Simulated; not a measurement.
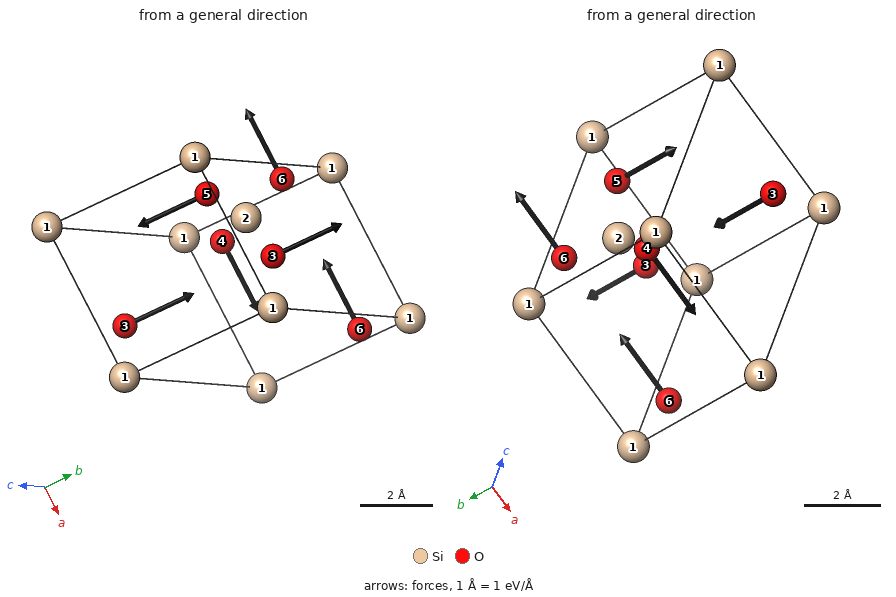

Structure drawing (spheres-only), viewed from two general directions. One cell (the run's own, in a reduced setting) is framed, with atoms on its boundary repeated. The arrows are the computed forces on the atoms.

System: SiO2. All computed values are from DFT PBE, scalar-relativistic, plane waves, PAW. Settings: a basis cut at 420 eV, k-points about 0.31 Å⁻¹ apart, Gaussian smearing of 0.05 eV, no spin polarisation.

**Could this be the end point of a relaxation?**

No. The atoms still feel forces of up to about 1.9 eV/Å, far above a usual threshold of 0.01 to 0.03 eV/Å.

**Which atom is furthest from force balance?**

All O atoms, about 1.9 eV/Å.

The structure was taken from a structure as deposited in the Crystallography Open Database. The cell was then strained or its atoms displaced on purpose. An electronic-structure calculation with the program was run on it.

Time and hardware: the PBE single point behind this (6 atoms in its input) took 2.4 s of wall time on 2 threads of Arm Neoverse V2, with a peak memory of 0.32 GiB. The host was shared, so the time is rough. The program was a development build.
